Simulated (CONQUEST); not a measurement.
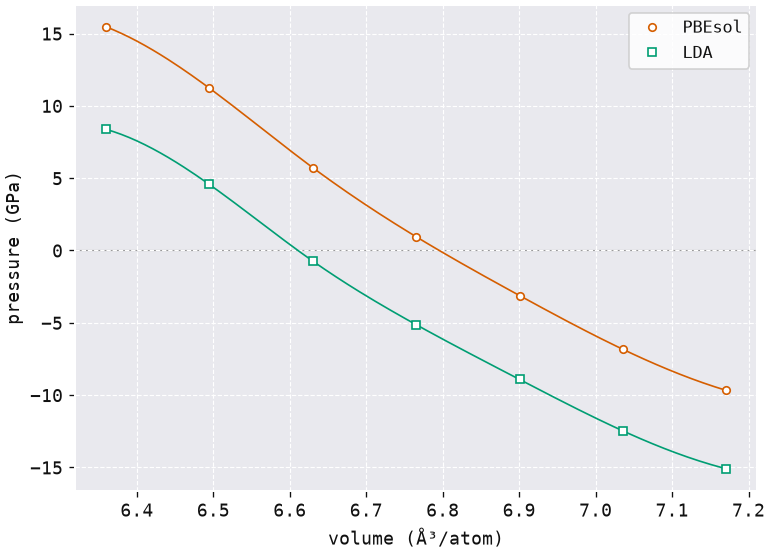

Pressure against volume, with one curve for each functional, for Be₂C (space group Fm-3m).

Settings that differ: PBEsol: potentials PseudoDojo-NC-PBEsol; LDA: potentials PseudoDojo-NC-LDA.

The fitted equilibrium volumes, smallest first, are LDA 6.609, PBEsol 6.799 Å³/atom. The fitted bulk moduli, smallest first, are PBEsol 212.3, LDA 225.7 GPa. For PBEsol, the pressure falls from 15.47 GPa at volume 6.3593 Å³/atom to −9.68 GPa at 7.1711 Å³/atom, and changes sign near 6.80 Å³/atom. For LDA, the pressure falls from 8.38 GPa at volume 6.3593 Å³/atom to −15.10 GPa at 7.1711 Å³/atom, and changes sign near 6.61 Å³/atom.

Computed with CONQUEST 1.3: DFT in numerical atomic orbitals with pseudopotentials, no spin polarisation; energies at scaled volumes of the given cell, shape and fractions fixed, counted from the fit's minimum, third-order Birch-Murnaghan fit. All runs: no spin polarisation.

k mesh 7×7×5; occupations Fermi–Dirac; smearing width 0.05 eV.

Wall time of the runs: LDA equation of state, 7.1 min on one thread of Intel Xeon Platinum 8488C (Sapphire Rapids); PBEsol equation of state, 12 min on one thread of Intel Xeon Platinum 8259CL (Skylake/Cascade Lake). Each time covers all that its run computed. The hosts were shared, so the times are rough.
